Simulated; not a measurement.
**Run report: NbN, geometry relaxation (part 1 of 2)**

The run: geometry relaxation of NbN (Fm-3m, 2 atoms in the cell). Method and program: DFT PBE, scalar-relativistic, plane waves, PAW, PAW set soft_1, no spin polarisation.

The structure derives from an entry of the Crystallography Open Database. Figures and captions count atoms from 1; the log counts them from 0 in places.

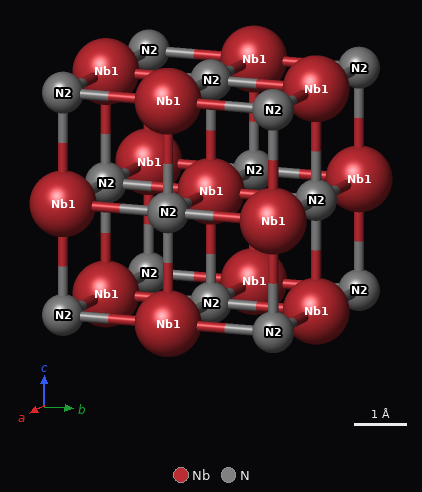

*The starting structure (ball-and-stick view of the cell 4 times as large as that of the calculation, set on its symmetry axes, seen slightly off an axis; atoms are numbered from 1 in the order of the input).*

Near neighbours in the crystal (not all of them lie inside the picture): Nb has 6 N at 2.19 Å; N has 6 Nb at 2.19 Å.

Results in brief:

| quantity | value |
| --- | --- |
| outcome | converged |
| space group (tolerance 0.01 Å) | Fm-3m (225) |
| electrons treated | 18 |
| free energy | −4938.2422 eV |
| Fermi energy | 20.189 eV |
| gap on the k-point mesh | none (metallic) |
| pressure | 0.00 GPa |
| final volume | 21.61 Å³ |
| largest force (length of the vector) at the end | under 0.001 eV/Å |
| final cell | a = 3.126 Å, b = 3.126 Å, c = 3.126 Å, α = 60.00°, β = 60.00°, γ = 60.00° |
| hardware | 1 thread of Intel Xeon (Sapphire Rapids), 32 GiB of memory available, shared host |
| wall time | 16 s |
| peak memory | 0.41 GiB |

Input:
```yaml
crystal:
  lattice:
    - [0.0, 2.1945, 2.1945]
    - [2.1945, 0.0, 2.1945]
    - [2.1945, 2.1945, 0.0]
  atoms:
    - { symbol: Nb, position: [0.5, 0.5, 0.5] }
    - { symbol: "N", position: [0.0, 0.0, 0.0] }
basis:
  ecutwfc: 420
kpoints:
  mp_grid: { grid: [16, 16, 16] }
hamiltonian:
  xc: pbe
  pseudopotentials: { kind: paw, paw: { folder: soft_1 } }
scf:
  occupations: { method: gaussian, width: 0.1 }
output:
  forces: true
  stress: true
  eigenvalues: true
  write_density: true
  write_potential: true
  elf: true
  volumetric_format: npy
relax:
  adjacent_minimum: "off"
  f_tol: 0.005
  max_steps: 80
  cell: { stress_tol: 0.05 }
```

Launched with:
```bash
dft run input.yaml --threads 1 --pin off --max-ram 3072MiB --backend cpu --events-out ev --progress --plain --runs-dir out
```

The program's output:
```
Engine: dft, x86_64-unknown-linux-gnu
Pseudopotentials: kind: paw
Pseudopotential: Nb, paw, valence charge 13, recommended cutoff 420 eV (normal), [file]
Pseudopotential: N, paw, valence charge 5, recommended cutoff 420 eV (normal), [file]
Functional definition: PBE
  parameter kappa = 0.804
  parameter beta = 0.06672455060314922
  exchange = pbe_x(kappa = kappa, mu = beta*pi^2/3)
  correlation = pbe_c(beta = beta)
Crystal: 2 atoms, lattice volume = 21.137 Å³
Basis set: ecut = 420 eV, 411 PW (Γ), exchange–correlation on 48×48×48 points (8 copies of the dense FFT grid, shifted against one another)
Bands: 13, of which v1, the nominal top of the filled ones, is band 9 counted from 1 (8 counted from 0)
Symmetry: 48 space group operations
Space group: Fm-3m (ITA 225), of the structure as read, at distance tolerance 2.8e-5 Å
k-points: 145 of 4096
Non-local potential: Nb, projectors of the file, l = 0: 3, l = 1: 2, l = 2: 2, l = 3: 1
Non-local potential: N, projectors of the file, l = 0: 2, l = 1: 2, l = 2: 1
PAW form: soft (Blöchl's): semilocal exchange-correlation on the pseudo side does not see the compensation charge
PAW one-centre angular grid: Nb, 590 points (default); XC on 64 Gauss nodes
PAW one-centre angular grid: N, 110 points (default); XC on 64 Gauss nodes
Initial density: superposition of atomic densities (chi_scale 0.1, normalization cell, long waves kept (reshape's long-wave potential 0.00 eV rms))
Initial wavefunctions: pseudopotential atomic-orbital guess
Functional: x = pbe(κ = 0.804, μ = 0.2195149727645171), c = pbe(β = 0.06672455060314922)
SCF iter   1: F=—  HF=-4939.103508 eV  |F-HF|=—  |Δ(HF+E_count)|=         —  Δρ=1.11e-1  dr2=3.50e0  ethr=3.10e-3  ⟨swp⟩=5.0  Hψ=20737  notcnv=0  defer=10
automatic band count: the SCF goes on with 17 bands, as 13 were too few: the levels above may hold too much charge
preconditioner: auto → none  [metal: Δε(μ)=0.020 eV  Ē_g=24.559 eV  σ=0.100 eV  W_gap=0.11  n_scr=8 (ndim 8)  ℏωp=32.3 eV  f_vac=0.000  D(μ)=0.91/eV (n_scr^D=8)  sad-step TF]
SCF iter   2: F=—  HF=-4938.700734 eV  |F-HF|=—  |Δ(HF+E_count)|=   4.03e-1  Δρ=8.15e-2  dr2=1.90e0  ethr=3.10e-3  ⟨swp⟩=2.0  Hψ=4309  notcnv=0  defer=393
SCF iter   3: F=—  HF=-4938.246345 eV  |F-HF|=—  |Δ(HF+E_count)|=   4.54e-1  Δρ=1.55e-2  dr2=6.76e-2  ethr=3.10e-3  ⟨swp⟩=2.5  Hψ=3512  notcnv=0  defer=393
SCF iter   4: F=—  HF=-4938.231865 eV  |F-HF|=—  |Δ(HF+E_count)|=   1.45e-2  Δρ=9.66e-4  dr2=2.17e-4  ethr=3.76e-4  ⟨swp⟩=2.1  Hψ=3898  notcnv=0  defer=402
SCF iter   5: F=—  HF=-4938.231859 eV  |F-HF|=—  |Δ(HF+E_count)|=   5.78e-6  Δρ=1.33e-4  dr2=1.95e-6  ethr=1.21e-6  ⟨swp⟩=2.2  Hψ=2856  notcnv=0  defer=402
SCF iter   6: F=—  HF=-4938.231856 eV  |F-HF|=—  |Δ(HF+E_count)|=   3.15e-6  Δρ=2.38e-5  dr2=4.60e-8  ethr=5.56e-10  ⟨swp⟩=12.8  Hψ=16854  notcnv=0
SCF iter   7: F=-4938.231856 eV  HF=-4938.231856 eV  |F-HF|=6.74e-9  |Δ(HF+E_count)|=   1.32e-8  Δρ=5.28e-6  dr2=8.11e-9  ethr=2.55e-10  ⟨swp⟩=4.9  Hψ=10788  notcnv=0
SCF 1 converged in 7 iterations: F = -4938.231856 eV  dr2 = 8.11e-9
  greatest PAW one-centre occupation: 0.998 electrons in one spin orbital (limit 2), on the Nb atom at site 0 (counted from 0), in its partial waves of l = 0
relax step   1: F+E_penalty+E_count = -4938.23185616 eV  Δ(F+E_penalty+E_count) = +0.000e0 eV  max|allowed force component| = 1.995e-29 eV/Å  Δτ_max = 0.0000 Å  P = +7.120 GPa  Ω = 21.137 Å³  (7 SCF iters, dr2 threshold 1.00e-7 eV, accepted)
Crystal: 2 atoms, lattice volume = 21.747 Å³
Bands: 17, of which v1, the nominal top of the filled ones, is band 9 counted from 1 (8 counted from 0)
Initial density: handed on by an earlier stage of this run
Initial wavefunctions: those handed on with the density
iter 1 solved again at ethr=5.25e-5 eV; its pass at ethr=3.10e-3 eV (dr2=9.45e-3 eV) is discarded
SCF iter   1: F=—  HF=-4938.242308 eV  |F-HF|=—  |Δ(HF+E_count)|=         —  Δρ=6.30e-3  dr2=9.44e-3  ethr=5.25e-5  ⟨swp⟩=1.0  Hψ=14276  notcnv=0
preconditioner: auto → none  [metal: Δε(μ)=0.016 eV  Ē_g=14.694 eV  σ=0.100 eV  W_gap=0.09  n_scr=8 (ndim 8)  ℏωp=25.2 eV  f_vac=0.000  D(μ)=1.31/eV (n_scr^D=14)]
SCF iter   2: F=—  HF=-4938.240629 eV  |F-HF|=—  |Δ(HF+E_count)|=   1.68e-3  Δρ=2.74e-3  dr2=2.02e-3  ethr=5.25e-5  ⟨swp⟩=1.0  Hψ=2465  notcnv=0
SCF iter   3: F=—  HF=-4938.240212 eV  |F-HF|=—  |Δ(HF+E_count)|=   4.17e-4  Δρ=2.99e-4  dr2=1.36e-5  ethr=1.12e-5  ⟨swp⟩=1.1  Hψ=2523  notcnv=0
SCF iter   4: F=—  HF=-4938.240211 eV  |F-HF|=—  |Δ(HF+E_count)|=   1.70e-6  Δρ=4.53e-5  dr2=2.85e-7  ethr=7.58e-8  ⟨swp⟩=2.3  Hψ=3042  notcnv=0
iter 5 did not close the SCF: its close was put off for the readings that it lacked (scf_convergence_deferred on its scf_iter line)
SCF iter   5: F=-4938.240211 eV  HF=-4938.240211 eV  |F-HF|=2.88e-9  |Δ(HF+E_count)|=   5.36e-8  Δρ=5.76e-6  dr2=1.42e-9  ethr=1.58e-9  ⟨swp⟩=2.5  Hψ=3723  notcnv=0
SCF iter   6: F=-4938.240211 eV  HF=-4938.240211 eV  |F-HF|=1.18e-11  |Δ(HF+E_count)|=   3.06e-9  Δρ=3.43e-7  dr2=1.77e-11  ethr=7.89e-12  ⟨swp⟩=4.0  Hψ=10102  notcnv=0
SCF 2 converged in 6 iterations: F = -4938.240211 eV  dr2 = 1.77e-11
relax step   2: F+E_penalty+E_count = -4938.24021073 eV  Δ(F+E_penalty+E_count) = -8.355e-3 eV  max|allowed force component| = 9.072e-30 eV/Å  Δτ_max = 0.0000 Å  P = -2.013 GPa  Ω = 21.747 Å³  energy of the carried Pulay correction = -9.348e-4 eV  (6 SCF iters, dr2 threshold 2.00e-7 eV, accepted)
Crystal: 2 atoms, lattice volume = 21.609 Å³
iter 1 solved again at ethr=2.53e-6 eV; its pass at ethr=3.10e-3 eV (dr2=4.55e-4 eV) is discarded
SCF iter   1: F=—  HF=-4938.241420 eV  |F-HF|=—  |Δ(HF+E_count)|=         —  Δρ=1.37e-3  dr2=4.40e-4  ethr=2.53e-6  ⟨swp⟩=1.6  Hψ=12090  notcnv=0
preconditioner: auto → none  [metal: Δε(μ)=0.010 eV  Ē_g=14.803 eV  σ=0.100 eV  W_gap=0.06  n_scr=8 (ndim 8)  ℏωp=25.3 eV  f_vac=0.000  D(μ)=1.27/eV (n_scr^D=14)]
SCF iter   2: F=—  HF=-4938.241341 eV  |F-HF|=—  |Δ(HF+E_count)|=   7.85e-5  Δρ=5.90e-4  dr2=9.26e-5  ethr=2.45e-6  ⟨swp⟩=1.0  Hψ=2465  notcnv=0
SCF iter   3: F=—  HF=-4938.241319 eV  |F-HF|=—  |Δ(HF+E_count)|=   2.17e-5  Δρ=6.46e-5  dr2=5.94e-7  ethr=5.15e-7  ⟨swp⟩=1.1  Hψ=2517  notcnv=0
iter 4 did not close the SCF: its close was put off for the readings that it lacked (scf_convergence_deferred on its scf_iter line)
SCF iter   4: F=-4938.241319 eV  HF=-4938.241319 eV  |F-HF|=4.18e-9  |Δ(HF+E_count)|=   2.33e-8  Δρ=9.86e-6  dr2=1.48e-8  ethr=3.30e-9  ⟨swp⟩=2.4  Hψ=3382  notcnv=0
iter 5 did not close the SCF: its close was put off for the readings that it lacked (scf_convergence_deferred on its scf_iter line)
SCF iter   5: F=-4938.241319 eV  HF=-4938.241319 eV  |F-HF|=1.56e-10  |Δ(HF+E_count)|=   1.92e-9  Δρ=1.27e-6  dr2=7.09e-11  ethr=8.22e-11  ⟨swp⟩=2.6  Hψ=3666  notcnv=0
SCF iter   6: F=-4938.241319 eV  HF=-4938.241319 eV  |F-HF|=0.00e0  |Δ(HF+E_count)|=  1.66e-10  Δρ=4.46e-8  dr2=2.09e-13  ethr=1.00e-12  ⟨swp⟩=3.4  Hψ=8955  notcnv=0
SCF 3 converged in 6 iterations: F = -4938.241319 eV  dr2 = 2.09e-13
relax step   3: F+E_penalty+E_count = -4938.24131930 eV  Δ(F+E_penalty+E_count) = -1.109e-3 eV  max|allowed force component| = 8.612e-30 eV/Å  Δτ_max = 0.0000 Å  P = -0.073 GPa  Ω = 21.609 Å³  energy of the carried Pulay correction = -7.264e-4 eV  (6 SCF iters, dr2 threshold 2.00e-7 eV, accepted)
Crystal: 2 atoms, lattice volume = 21.604 Å³
iter 1 solved again at ethr=3.64e-9 eV; its pass at ethr=3.10e-3 eV (dr2=6.55e-7 eV) is discarded
SCF iter   1: F=—  HF=-4938.241331 eV  |F-HF|=—  |Δ(HF+E_count)|=         —  Δρ=5.19e-5  dr2=6.34e-7  ethr=3.64e-9  ⟨swp⟩=1.0  Hψ=11830  notcnv=0
preconditioner: auto → none  [metal: Δε(μ)=0.011 eV  Ē_g=14.799 eV  σ=0.100 eV  W_gap=0.06  n_scr=8 (ndim 8)  ℏωp=25.3 eV  f_vac=0.000  D(μ)=1.27/eV (n_scr^D=14)]
SCF iter   2: F=—  HF=-4938.241328 eV  |F-HF|=—  |Δ(HF+E_count)|=   2.74e-6  Δρ=2.22e-5  dr2=1.32e-7  ethr=3.52e-9  ⟨swp⟩=1.0  Hψ=2465  notcnv=0
iter 3 did not close the SCF: its close was put off for the readings that it lacked (scf_convergence_deferred on its scf_iter line)
SCF iter   3: F=-4938.241328 eV  HF=-4938.241328 eV  |F-HF|=3.84e-10  |Δ(HF+E_count)|=   2.74e-8  Δρ=2.51e-6  dr2=9.56e-10  ethr=7.31e-10  ⟨swp⟩=1.1  Hψ=2514  notcnv=0
iter 4 did not close the SCF: its close was put off for the readings that it lacked (scf_convergence_deferred on its scf_iter line)
SCF iter   4: F=-4938.241328 eV  HF=-4938.241328 eV  |F-HF|=3.64e-12  |Δ(HF+E_count)|=  2.18e-11  Δρ=3.67e-7  dr2=1.91e-11  ethr=5.31e-12  ⟨swp⟩=2.4  Hψ=3211  notcnv=0
iter 5 did not close the SCF: its close was put off for the readings that it lacked (scf_convergence_deferred on its scf_iter line)
SCF iter   5: F=-4938.241328 eV  HF=-4938.241328 eV  |F-HF|=1.82e-12  |Δ(HF+E_count)|=  5.46e-12  Δρ=4.87e-8  dr2=1.10e-13  ethr=1.00e-12  ⟨swp⟩=1.0  Hψ=2465  notcnv=0
iter 6 did not close the SCF: its close was put off for the readings that it lacked (scf_convergence_deferred on its scf_iter line)
SCF iter   6: F=-4938.241328 eV  HF=-4938.241328 eV  |F-HF|=0.00e0  |Δ(HF+E_count)|=  1.82e-12  Δρ=7.79e-9  dr2=1.12e-14  ethr=1.00e-12  ⟨swp⟩=1.0  Hψ=2465  notcnv=0
SCF iter   7: F=-4938.241328 eV  HF=-4938.241328 eV  |F-HF|=0.00e0  |Δ(HF+E_count)|=    0.00e0  Δρ=5.26e-10  dr2=4.31e-17  ethr=1.00e-12  ⟨swp⟩=2.3  Hψ=6884  notcnv=0
SCF 4 converged in 7 iterations: F = -4938.241328 eV  dr2 = 4.31e-17
relax step   4: F+E_penalty+E_count = -4938.24132829 eV  Δ(F+E_penalty+E_count) = -8.995e-6 eV  max|allowed force component| = 1.622e-29 eV/Å  Δτ_max = 0.0000 Å  P = +0.001 GPa  Ω = 21.604 Å³  energy of the carried Pulay correction = -7.186e-4 eV  (7 SCF iters, accepted)
Initial wavefunctions: pseudopotential atomic-orbital guess (no wavefunctions were taken with the density)
iter 1 solved again at ethr=6.24e-8 eV; its pass at ethr=3.10e-3 eV (dr2=1.12e-5 eV) is discarded
SCF iter   1: F=—  HF=-4938.242140 eV  |F-HF|=—  |Δ(HF+E_count)|=         —  Δρ=2.34e-4  dr2=5.24e-7  ethr=6.24e-8  ⟨swp⟩=3.0  Hψ=17868  notcnv=0
SCF iter   2: F=—  HF=-4938.242157 eV  |F-HF|=—  |Δ(HF+E_count)|=   1.72e-5  Δρ=1.16e-4  dr2=1.08e-7  ethr=2.91e-9  ⟨swp⟩=1.2  Hψ=2604  notcnv=0
SCF iter   3: F=—  HF=-4938.242164 eV  |F-HF|=—  |Δ(HF+E_count)|=   6.53e-6  Δρ=7.31e-6  dr2=7.06e-10  ethr=6.01e-10  ⟨swp⟩=2.0  Hψ=3059  notcnv=0
SCF iter   4: F=—  HF=-4938.242164 eV  |F-HF|=—  |Δ(HF+E_count)|=   2.42e-8  Δρ=4.20e-7  dr2=2.55e-11  ethr=3.92e-12  ⟨swp⟩=2.2  Hψ=3473  notcnv=0
iter 5 did not close the SCF: its close was put off for the readings that it lacked (scf_convergence_deferred on its scf_iter line)
SCF iter   5: F=-4938.242164 eV  HF=-4938.242164 eV  |F-HF|=1.82e-12  |Δ(HF+E_count)|=  8.19e-12  Δρ=1.06e-7  dr2=6.84e-13  ethr=1.00e-12  ⟨swp⟩=1.0  Hψ=2465  notcnv=0
iter 6 did not close the SCF: its close was put off for the readings that it lacked (scf_convergence_deferred on its scf_iter line)
SCF iter   6: F=-4938.242164 eV  HF=-4938.242164 eV  |F-HF|=0.00e0  |Δ(HF+E_count)|=  2.73e-12  Δρ=9.33e-9  dr2=1.12e-14  ethr=1.00e-12  ⟨swp⟩=1.0  Hψ=2465  notcnv=0
iter 7 did not close the SCF: its close was put off for the readings that it lacked (scf_convergence_deferred on its scf_iter line)
SCF iter   7: F=-4938.242164 eV  HF=-4938.242164 eV  |F-HF|=9.09e-13  |Δ(HF+E_count)|=  9.09e-13  Δρ=1.30e-9  dr2=1.94e-16  ethr=1.00e-12  ⟨swp⟩=1.0  Hψ=2465  notcnv=0
iter 8 did not close the SCF: its close was put off for the readings that it lacked (scf_convergence_deferred on its scf_iter line)
SCF iter   8: F=-4938.242164 eV  HF=-4938.242164 eV  |F-HF|=2.73e-12  |Δ(HF+E_count)|=    0.00e0  Δρ=5.98e-11  dr2=3.08e-19  ethr=1.00e-12  ⟨swp⟩=1.0  Hψ=2465  notcnv=0
SCF iter   9: F=-4938.242164 eV  HF=-4938.242164 eV  |F-HF|=0.00e0  |Δ(HF+E_count)|=  9.09e-13  Δρ=1.15e-11  dr2=5.40e-21  ethr=1.00e-12  ⟨swp⟩=1.0  Hψ=5510  notcnv=0
SCF 5 converged in 9 iterations: F = -4938.242164 eV  dr2 = 5.40e-21
relax step   5: F+E_penalty+E_count = -4938.24216368 eV  Δ(F+E_penalty+E_count) = -8.354e-4 eV  max|allowed force component| = 1.417e-29 eV/Å  Δτ_max = 0.0000 Å  P = +0.067 GPa  Ω = 21.604 Å³  stress off target by 6.66e-2 GPa  SCF on the basis re-selected at this cell (its energy is not comparable with the rows above)  (9 SCF iters)
basis re-selected at this cell: Δ(F+E_penalty+E_count) = -8.354e-4 eV, ΔP = +0.066 GPa vs the last step (what re-selecting the basis moved, of the pressure what is left beyond the Pulay correction that the steps carried, after the strain that the cell walked since its last selection, with what the two solves' SCF thresholds leave and, on support functions, any second-order correction that the steps lacked; it is no measure of the basis error at this ecutwfc). This SCF's stress stands 6.66e-2 GPa from its target on what of the cell is left free (relax.cell.stress_tol is 5.00e-2 GPa) and its largest allowed force component is 1.42e-29 eV/Å (relax.f_tol is 5.00e-3 eV/Å): not within both, so this SCF does not close the relaxation
iter 1 solved again at ethr=2.90e-9 eV; its pass at ethr=3.10e-3 eV (dr2=5.22e-7 eV) is discarded
```
